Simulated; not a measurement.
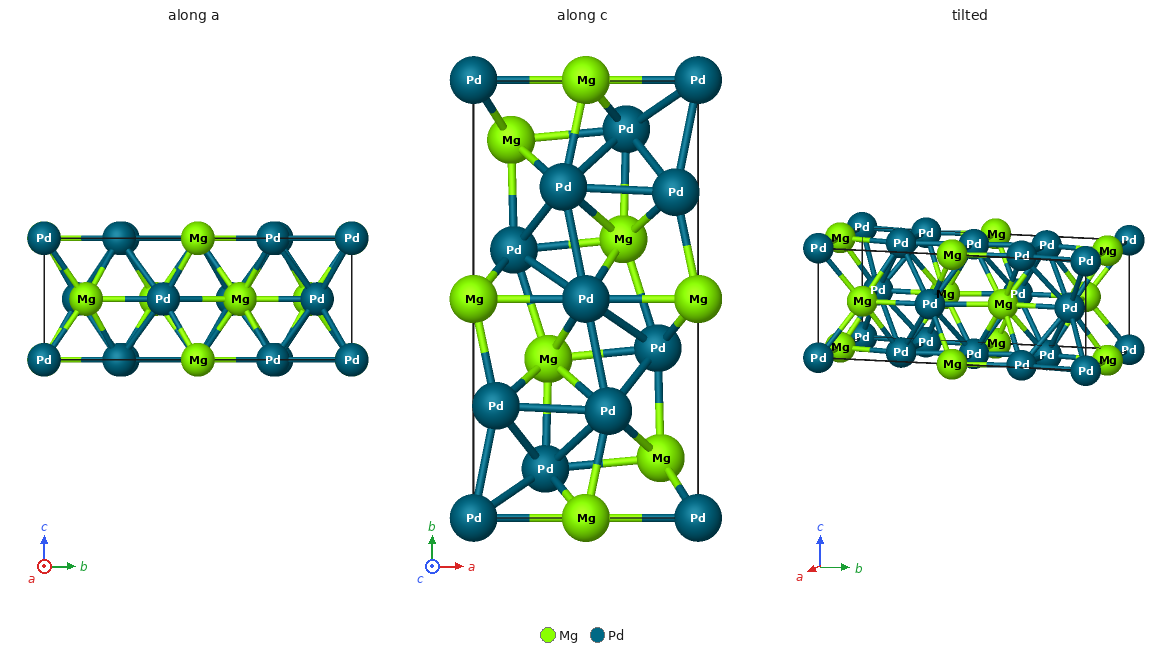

Ball-and-stick drawing of the structure, looking along the a axis, along the c axis and slightly off an axis. Thin lines show the conventional unit cell, with boundary atoms drawn in all their periodic places.

Lattice: a = 5.47 Å, b = 10.66 Å, c = 4.21 Å, α = 90.00°, β = 90.00°, γ = 90.00°.

**Formula?**

Mg$_{3}$Pd$_{5}$. The cell holds 6 Mg, 10 Pd, counting shared atoms by their share.

**Which of the 230 space groups is it?**

Pbam (No. 55), with Mg on 2c, Mg on 4h, Pd on 4h, Pd on 4g and Pd on 2a.

It derives from a structure listed in the Materials Project. Earlier steps of the study may have refined or changed the cell and positions. The program was used for an electronic-structure calculation on it.

The PBE single point behind this (16 atoms in its input) took 11 s (wall time) on 4 threads of Arm Neoverse V1, with a peak memory of 1.2 GiB. The host was shared, so the time is rough. The program was a development build.
